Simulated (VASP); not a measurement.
```
CELL_PARAMETERS angstrom
3.31212 0.00000 0.00000
-1.65606 2.86838 0.00000
0.00000 0.00000 4.18756
ATOMIC_POSITIONS crystal
Al 0.33333 0.66667 0.75000
Al 0.66667 0.33333 0.25000
N 0.33333 0.66667 0.25000
N 0.66667 0.33333 0.75000
```

Space group P6₃/mmc; a structure from a database of computed crystals, not necessarily the ambient phase; computed pressure about −8 GPa in this cell.

All numbers below come from Kohn-Sham DFT of a periodic cell, LDA, VASP PAW LDA potentials, recommended (VASP).

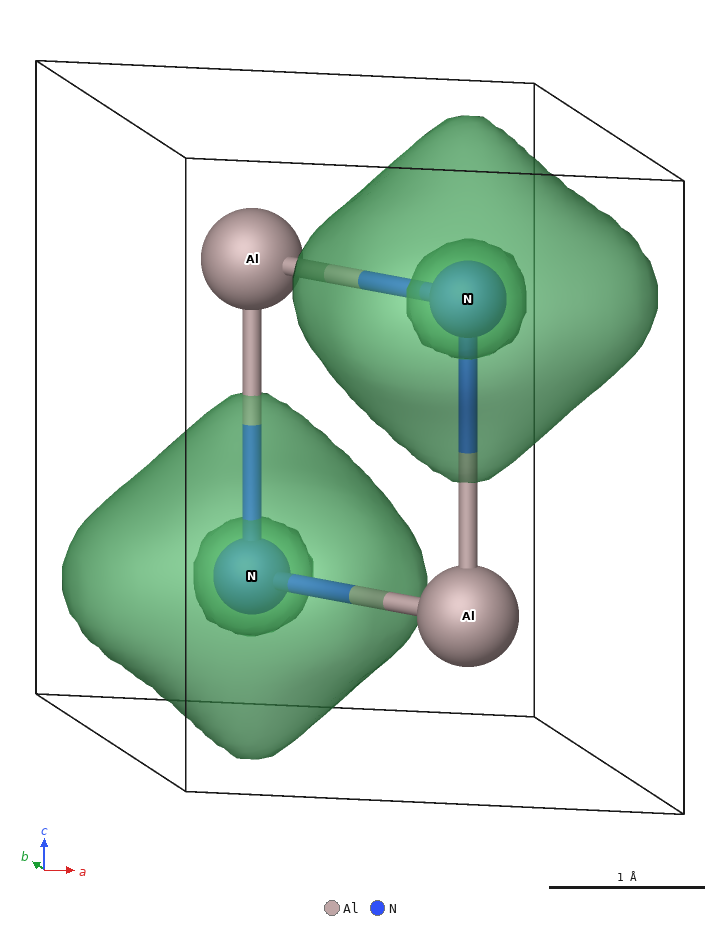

AlN. Isosurface of the ELF at 0.65 (green), seen slightly off an axis. Only the valence region is drawn (cores and ρ < 0.01 e/Å³ removed). Sticks mark near contacts.

### Identify the bonds, lone pairs and shells in this picture.

At this value the surface marks out two regions on N in which the atom's valence shell and bonds are merged, counted in one cell of 4 atoms. Regions shared between cells count once. Along the contacts the grid gives the following. Al–N (1.91 Å): the ELF peaks at about 0.85 in the valence shell of N, 0.8 Å from its nucleus, and is about 0.85 at the midpoint. Al–N (2.09 Å): the ELF peaks at about 0.85 in the valence shell of N, 0.7 Å from its nucleus, and is about 0.75 at the midpoint.

Timing: the LDA single point behind this (4 atoms in its input) needed 47 s (wall time) on one MPI rank of AMD EPYC 7571. Launch command: `mpirun -np 1 vasp_std > vasp.out`. The host was shared with other jobs, which can slow a run.
